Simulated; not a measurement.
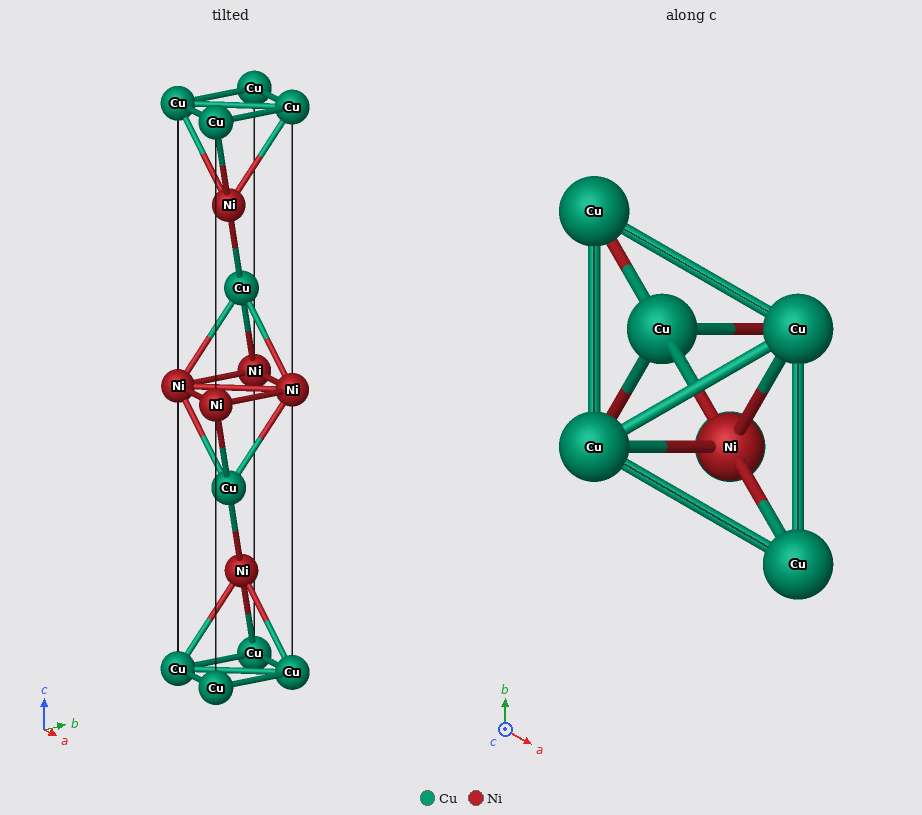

We look at a ball-and-stick model of the crystal slightly off an axis and along the c axis. The lines enclose the conventional unit cell; boundary atoms appear with their images.

The cell measures a = 2.48 Å, b = 2.48 Å, c = 12.22 Å, α = 90.00°, β = 90.00°, γ = 120.00°.

Question: Find the formula by counting the atoms in the cell.

Answer: CuNi. The cell holds 3 Cu, 3 Ni, counting shared atoms by their share.

Question: Which of the Bravais lattices applies?

Answer: Rhombohedral (trigonal R) lattice; the crystal system is trigonal.

Question: Name the space group.

Answer: R-3m (No. 166), with Cu on 3a and Ni on 3b.

Question: Describe the bonded network.

Answer: The bonds build a three-dimensional framework.

The structure was taken from a structure listed in the Materials Project. The geometry was optimised with DFT PBE+D3(BJ), scalar-relativistic, plane waves, PAW.

Timing: the PBE+D3(BJ) cell relaxation behind this (2 atoms in its input) took 2.9 min on one thread of Arm Neoverse V1. The host was shared, so the time is rough. The program was a development build.
